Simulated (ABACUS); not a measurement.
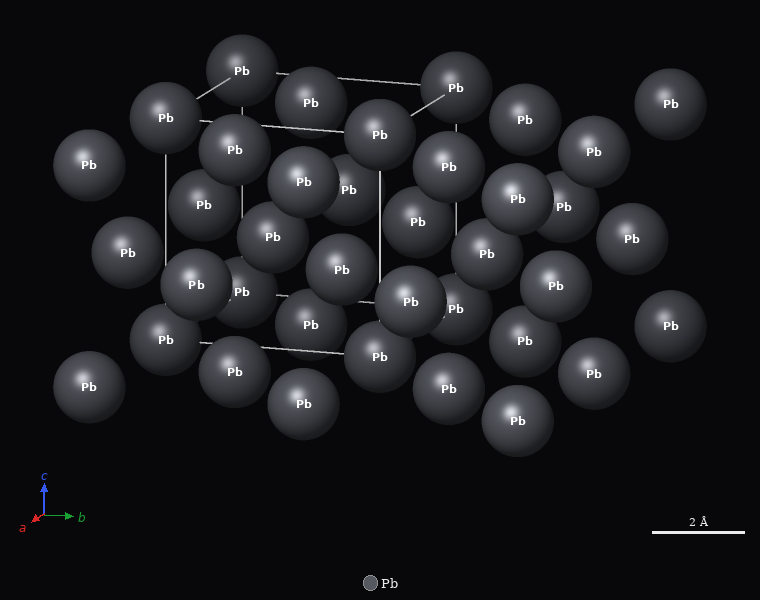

Figure 1. The input geometry (spheres-only view of the cell 4 times as large as that of the calculation, set on its symmetry axes, repeated 2 × 2 × 1, seen slightly off an axis).

# Band-structure run, with input and output: Pb

The run: band-structure run of Pb (Fm-3m, 1 atom in the cell). Method and program: Kohn-Sham DFT of a periodic cell, revPBE, GBRV ultrasoft 1.5 PBE, no spin polarisation (ABACUS 3.10.1).

The structure derives from an entry of the Crystallography Open Database. It belongs to a series of runs on one base structure; here: bands on the converged density.

### Log
```
ABACUS v3.10.1

               Atomic-orbital Based Ab-initio Computation at UStc

 ------------------------------------------------------------------------------------

 READING GENERAL INFORMATION
                           global_out_dir = OUT.Pb/
                           global_in_card = INPUT
                               pseudo_dir = ./
                              orbital_dir =
                                    DSIZE = 4
                                    GSIZE = 1

 READING UNITCELL INFORMATION
                                    ntype = 1
                  lattice constant (Bohr) = 6.61443
              lattice constant (Angstrom) = 3.50021

 READING ATOM TYPE 1
                               atom label = Pb
                      L=0, number of zeta = 1
                      L=1, number of zeta = 1
                      L=2, number of zeta = 1
             number of atom for this type = 1

                        TOTAL ATOM NUMBER = 1
CARTESIAN COORDINATES ( UNIT =       6.614432328200 Bohr ).
    atom                   x                   y                   z     mag                  vx                  vy                  vz
tauc_Pb1            0.0000000000        0.0000000000        0.0000000000  0.0000        0.0000000000        0.0000000000        0.0000000000

                          Volume (Bohr^3) = 204.627
                             Volume (A^3) = 30.3225

 Lattice vectors: (Cartesian coordinate: in unit of a_0)
                   +0           +0.707107           +0.707107
            +0.707107                  +0           +0.707107
            +0.707107           +0.707107                  +0
 Reciprocal vectors: (Cartesian coordinate: in unit of 2 pi/a_0)
            -0.707107           +0.707107           +0.707107
            +0.707107           -0.707107           +0.707107
            +0.707107           +0.707107           -0.707107
 The esolver type has been set to : ksdft_pw

                PAO radial cut off (Bohr) = 10

 Read in pseudopotential file is pb_pbe_v1.uspp.F.UPF
                     pseudopotential type = US
          exchange-correlation functional = PBE
                 nonlocal core correction = 1
                        valence electrons = 14
                                     lmax = 2
                           number of zeta = 3
                     number of projectors = 6
                           L of projector = 0
                           L of projector = 0
                           L of projector = 1
                           L of projector = 1
                           L of projector = 2
                           L of projector = 2
 XC functional updated to : revpbe
          exchange-correlation functional = REVPBE
     initial pseudo atomic orbital number = 9

 SETUP THE ELECTRONS NUMBER
            electron number of element Pb = 14
      total electron number of element Pb = 14
            AUTOSET number of electrons:  = 14
                           occupied bands = 7
                                   NBANDS = 17
                                   NLOCAL = 9

%%%%%%%%%%%%%%%%%%%%%%%%%%%%%%%%%%%%%%%%%%%%%%%%%%%%%%%%%%%%%%%%%%%%%%%%%%%%%%%%%%%%%%%%%%%%%%%%%%%%%%%%%%
 Warning: the number of valence electrons in pseudopotential > 4 for Pb: [Xe] 4f14 5d10 6s2 6p2
 Pseudopotentials with additional electrons can yield (more) accurate outcomes, but may be less efficient.
 If you're confident that your chosen pseudopotential is appropriate, you can safely ignore this warning.
%%%%%%%%%%%%%%%%%%%%%%%%%%%%%%%%%%%%%%%%%%%%%%%%%%%%%%%%%%%%%%%%%%%%%%%%%%%%%%%%%%%%%%%%%%%%%%%%%%%%%%%%%%

 SETUP THE PLANE WAVE BASIS
 energy cutoff for charge/potential (unit:Ry) = 160
            fft grid for charge/potential = [ 27, 27, 27 ]
                        fft grid division = [ 1, 1, 1 ]
        big fft grid for charge/potential = [ 40, 40, 40 ]
                                     nbxx = 64000
                                     nrxx = 19683

 SETUP PLANE WAVES FOR CHARGE/POTENTIAL
                    number of plane waves = 6879
                         number of sticks = 475

 PARALLEL PW FOR CHARGE/POTENTIAL
     PROC   COLUMNS(POT)             PW
        1            475           6879
 --------------- sum -------------------
        1            475           6879
                            number of |g| = 120
                                  max |g| = 176
                                  min |g| = 0

 energy cutoff for dense charge/potential (unit:Ry) = 320
      fft grid for dense charge/potential = [ 40, 40, 40 ]
                                     nrxx = 64000

 SETUP PLANE WAVES FOR dense CHARGE/POTENTIAL
                    number of plane waves = 19795
                         number of sticks = 955

 PARALLEL PW FOR dense CHARGE/POTENTIAL
     PROC   COLUMNS(POT)             PW
        1            955          19795
 --------------- sum -------------------
        1            955          19795
                            number of |g| = 239
                                  max |g| = 354
                                  min |g| = 0

----------- Double Check Mixing Parameters Begin ------------
mixing_type: broyden
mixing_beta: 0.7
mixing_gg0: 1
mixing_gg0_min: 0.1
mixing_ndim: 8
----------- Double Check Mixing Parameters End ------------

 SETUP K-POINTS
                                    nspin = 1
                                   nkstot = 102
K-POINTS DIRECT COORDINATES
 KPOINTS    DIRECT_X    DIRECT_Y    DIRECT_Z  WEIGHT
       1  0.00000000  0.00000000  0.00000000  1.0000
       2  0.05000000  0.00000000  0.05000000  1.0000
       3  0.10000000  0.00000000  0.10000000  1.0000
       4  0.15000000  0.00000000  0.15000000  1.0000
       5  0.20000000  0.00000000  0.20000000  1.0000
       6  0.25000000  0.00000000  0.25000000  1.0000
       7  0.30000000  0.00000000  0.30000000  1.0000
       8  0.35000000  0.00000000  0.35000000  1.0000
       9  0.40000000  0.00000000  0.40000000  1.0000
      10  0.45000000  0.00000000  0.45000000  1.0000
      11  0.50000000  0.00000000  0.50000000  1.0000
      12  0.50000000  0.02500000  0.52500000  1.0000
      13  0.50000000  0.05000000  0.55000000  1.0000
      14  0.50000000  0.07500000  0.57500000  1.0000
      15  0.50000000  0.10000000  0.60000000  1.0000
      16  0.50000000  0.12500000  0.62500000  1.0000
      17  0.50000000  0.15000000  0.65000000  1.0000
      18  0.50000000  0.17500000  0.67500000  1.0000
      19  0.50000000  0.20000000  0.70000000  1.0000
      20  0.50000000  0.22500000  0.72500000  1.0000
      21  0.50000000  0.25000000  0.75000000  1.0000
      22  0.48750000  0.26250000  0.75000000  1.0000
      23  0.47500000  0.27500000  0.75000000  1.0000
      24  0.46250000  0.28750000  0.75000000  1.0000
      25  0.45000000  0.30000000  0.75000000  1.0000
      26  0.43750000  0.31250000  0.75000000  1.0000
      27  0.42500000  0.32500000  0.75000000  1.0000
      28  0.41250000  0.33750000  0.75000000  1.0000
      29  0.40000000  0.35000000  0.75000000  1.0000
      30  0.38750000  0.36250000  0.75000000  1.0000
[... 72 further k points ...]

           k-point number in this process = 26
       minimum distributed K point number = 25

[... K-POINTS CARTESIAN COORDINATES: 26 rows ...]

[... K-POINTS DIRECT COORDINATES: 26 rows ...]

 SETUP PLANE WAVES FOR WAVE FUNCTIONS
     energy cutoff for wavefunc (unit:Ry) = 40
              fft grid for wave functions = [ 27, 27, 27 ]
                    number of plane waves = 1243
                         number of sticks = 151

 PARALLEL PW FOR WAVE FUNCTIONS
     PROC   COLUMNS(POT)             PW
        1            151           1243
 --------------- sum -------------------
        1            151           1243

 SETUP NONLOCAL PSEUDOPOTENTIALS IN PLANE WAVE BASIS
 Pb non-local projectors:
 projector 1 L=0
 projector 2 L=0
 projector 3 L=1
 projector 4 L=1
 projector 5 L=2
 projector 6 L=2
      TOTAL NUMBER OF NONLOCAL PROJECTORS = 18

 Init Non-Local PseudoPotential table :
 Init Non-Local-Pseudopotential done.

                                     npwx = 893

 Make real space PAO into reciprocal space.
       max mesh points in Pseudopotential = 789
     dq(describe PAO in reciprocal space) = 0.01
                                    max q = 763

 number of pseudo atomic orbitals for Pb is 3
WARNING: norm of atomic wavefunction # 3 of atomic type Pb is 0.999412, renormalized

 -------------------------------------------
 NONSELF-CONSISTENT
 -------------------------------------------
                                 init_chg = file
 try to read charge from file
 Read in the charge density: OUT.Pb//Pb-CHARGE-DENSITY.restart

 PW ALGORITHM --------------- ION=   1  ELEC=   1--------------------------------
 k(1/102) Iter steps (avg)=14 threshold=1e-07
 k(2/102) Iter steps (avg)=15 threshold=1e-07
 k(3/102) Iter steps (avg)=15 threshold=1e-07
 k(4/102) Iter steps (avg)=15 threshold=1e-07
 k(5/102) Iter steps (avg)=14 threshold=1e-07
 k(6/102) Iter steps (avg)=16 threshold=1e-07
 k(7/102) Iter steps (avg)=37 threshold=1e-07
 k(8/102) Iter steps (avg)=52 threshold=1e-07
 k(9/102) Iter steps (avg)=17 threshold=1e-07
 k(10/102) Iter steps (avg)=19 threshold=1e-07
 k(11/102) Iter steps (avg)=43 threshold=1e-07
 k(12/102) Iter steps (avg)=58 threshold=1e-07
 k(13/102) Iter steps (avg)=44 threshold=1e-07
 k(14/102) Iter steps (avg)=41 threshold=1e-07
 k(15/102) Iter steps (avg)=34 threshold=1e-07
 k(16/102) Iter steps (avg)=27 threshold=1e-07
 k(17/102) Iter steps (avg)=32 threshold=1e-07
 k(18/102) Iter steps (avg)=28 threshold=1e-07
 k(19/102) Iter steps (avg)=31 threshold=1e-07
 k(20/102) Iter steps (avg)=73 threshold=1e-07
 k(21/102) Iter steps (avg)=31 threshold=1e-07
 k(22/102) Iter steps (avg)=58 threshold=1e-07
 k(23/102) Iter steps (avg)=28 threshold=1e-07
 k(24/102) Iter steps (avg)=21 threshold=1e-07
 k(25/102) Iter steps (avg)=19 threshold=1e-07
 k(26/102) Iter steps (avg)=19 threshold=1e-07
[... levels at 26 k points of this process ...]

 Density error is 0.00000000000
                          Error Threshold = 1.00000000000e-07
----------------------------------------------------------
     Energy           Rydberg                 eV
----------------------------------------------------------
 E_KohnSham     -164.2151894164      -2234.2622742122
 E_KS(sigma->0) -164.2147261735      -2234.2559714698
 E_Harris       -164.2151894164      -2234.2622742122
 E_band         -2.3091576534        -31.4177016662
 E_one_elec     -30.9520248400       -421.1239024614
 E_Hartree      26.2690475437        357.4087276266
 E_xc           -63.4641656024       -863.4742710079
 E_Ewald        -96.0671200320       -1307.0602228847
 E_entropy(-TS) -0.0009264857        -0.0126054848
 E_descf        0.0000000000         0.0000000000
 E_exx          0.0000000000         0.0000000000
 E_Fermi        0.7543741256         10.2637865319
----------------------------------------------------------

 charge density convergence is achieved
 final etot is -2234.2622742 eV
 EFERMI = 10.263786532 eV

 STATE ENERGY(eV) AND OCCUPATIONS    NSPIN == 1
 1/26 kpoint (Cartesian) = 0.0000 0.0000 0.0000 (893 pws)
       1       -5.73951      0.0196078
       2       -5.73951      0.0196078
       3       -5.73951      0.0196078
       4       -5.60076      0.0196078
       5       -5.60076      0.0196078
       6      -0.371143      0.0196078
       7        18.8055    1.25801e-76
       8        18.8055    1.25801e-76
       9        18.8055    1.25801e-76
      10        19.4863    1.53831e-82
      11        21.1596        0.00000
      12        22.7044        0.00000
      13        23.8592        0.00000
      14        23.8592        0.00000
      15        23.8592        0.00000
      16        26.1468        0.00000
      17        26.1468        0.00000

 2/26 kpoint (Cartesian) = 0.0000 0.070711 0.0000 (881 pws)
       1       -5.74350      0.0196078
       2       -5.73246      0.0196078
       3       -5.73246      0.0196078
       4       -5.60486      0.0196078
       5       -5.59779      0.0196078
       6      -0.306994      0.0196078
       7        18.3386    1.42934e-72
       8        18.5090    4.73194e-74
       9        18.5090    4.73194e-74
      10        19.5021    1.12097e-82
      11        20.9201        0.00000
      12        23.2139        0.00000
      13        24.2124        0.00000
      14        24.2322        0.00000
      15        24.2322        0.00000
      16        25.2262        0.00000
      17        26.2269        0.00000

 3/26 kpoint (Cartesian) = 0.0000 0.14142 0.0000 (889 pws)
       1       -5.75511      0.0196078
       2       -5.71193      0.0196078
       3       -5.71193      0.0196078
       4       -5.61717      0.0196078
       5       -5.58917      0.0196078
       6      -0.114466      0.0196078
       7        17.3510    5.41761e-64
       8        17.8073    5.89622e-68
       9        17.8073    5.89622e-68
      10        19.5102    9.52433e-83
      11        20.4162        0.00000
      12        23.2367        0.00000
      13        24.7854        0.00000
      14        25.0563        0.00000
      15        25.1617        0.00000
      16        25.1617        0.00000
      17        26.4666        0.00000

 4/26 kpoint (Cartesian) = 0.0000 0.21213 0.0000 (881 pws)
       1       -5.77316      0.0196078
       2       -5.67956      0.0196078
       3       -5.67956      0.0196078
       4       -5.63741      0.0196078
       5       -5.57571      0.0196078
       6       0.206334      0.0196078
       7        16.1965    5.77579e-54
       8        16.9654    1.21100e-60
       9        16.9654    1.21100e-60
      10        19.5140    8.83785e-83
      11        19.8763    6.29604e-86
      12        21.6709        0.00000
      13        26.1590        0.00000
      14        26.2847        0.00000
      15        26.3741        0.00000
      16        26.3741        0.00000
      17        26.8680        0.00000

 5/26 kpoint (Cartesian) = 0.0000 0.28284 0.0000 (869 pws)
       1       -5.79585      0.0196078
       2       -5.66465      0.0196078
       3       -5.63814      0.0196078
       4       -5.63814      0.0196078
       5       -5.55872      0.0196078
       6       0.654170      0.0196078
       7        14.9559    3.44390e-43
       8        16.1256    2.38501e-53
       9        16.1256    2.38501e-53
      10        19.3818    1.24207e-81
      11        19.5142    8.79218e-83
      12        20.2222    6.23286e-89
      13        27.3798        0.00000
      14        27.3798        0.00000
      15        27.4329        0.00000
      16        27.7665        0.00000
      17        27.7665        0.00000

 6/26 kpoint (Cartesian) = 0.0000 0.35355 0.0000 (881 pws)
       1       -5.82093      0.0196078
       2       -5.69689      0.0196078
       3       -5.59136      0.0196078
       4       -5.59136      0.0196078
       5       -5.53983      0.0196078
       6        1.22528      0.0196078
       7        13.6397    9.33321e-32
       8        15.3550    1.17564e-46
       9        15.3550    1.17564e-46
      10        18.9578    5.98435e-78
      11        19.0264    1.51844e-78
      12        19.5233    7.33588e-83
      13        28.0724        0.00000
      14        28.0724        0.00000
      15        28.8436        0.00000
      16        29.1809        0.00000
      17        29.1809        0.00000

[... levels at 20 further k points ...]

 --------------------------------------------
 !FINAL_ETOT_IS -2234.262274212174 eV
 --------------------------------------------

 Output bands in file: OUT.Pb/BANDS_1.dat
```

The run was set up as follows.

### Input file
```
INPUT_PARAMETERS
suffix              Pb
calculation         nscf
basis_type          pw
pseudo_dir          ./
symmetry            -1
dft_functional      revpbe
ecutwfc             40.0
pseudo_rcut         10
nspin               1
nbands              17
ks_solver           dav
smearing_method     fd
smearing_sigma      0.00367493
scf_thr             1e-08
scf_nmax            100
mixing_type         broyden
mixing_beta         0.7
ecutrho             320.0
init_chg            file
pw_diag_thr         1e-07
out_band            1
kpar                4
```

### File STRU
```
ATOMIC_SPECIES
Pb 207.2000 pb_pbe_v1.uspp.F.UPF

LATTICE_CONSTANT
6.6144323282

LATTICE_VECTORS
0.0000000000 0.7071067812 0.7071067812
0.7071067812 0.0000000000 0.7071067812
0.7071067812 0.7071067812 0.0000000000

ATOMIC_POSITIONS
Cartesian

Pb
0.0
1
0.0000000000 0.0000000000 0.0000000000 1 1 1
```

### File KPT
```
K_POINTS
12
Line
0.00000000 0.00000000 0.00000000 10 // G
0.50000000 0.00000000 0.50000000 10 // X
0.50000000 0.25000000 0.75000000 10 // W
0.37500000 0.37500000 0.75000000 10 // K
0.00000000 0.00000000 0.00000000 10 // G
0.50000000 0.50000000 0.50000000 10 // L
0.62500000 0.25000000 0.62500000 10 // U
0.50000000 0.25000000 0.75000000 10 // W
0.50000000 0.50000000 0.50000000 10 // L
0.37500000 0.37500000 0.75000000 1 // K
0.62500000 0.25000000 0.62500000 10 // U
0.50000000 0.00000000 0.50000000 1 // X
```

Launch command:
```bash
OMP_NUM_THREADS=1 mpirun -np 4 abacus > log
```

### Summary

| quantity | value |
| --- | --- |
| outcome | converged |
| space group (tolerance 0.01 Å) | Fm-3m (225) |
| electrons treated | 14 |
| Fermi energy of the self-consistent step | 11.309 eV |
| hardware | 4 threads of Intel Xeon (Sapphire Rapids), 16 GiB of memory available, shared host |
| wall time | 5.8 s (CPU time 22 s) |
| peak memory | 0.48 GiB |

### Notes

Spin–orbit coupling is left out, which matters for Pb.
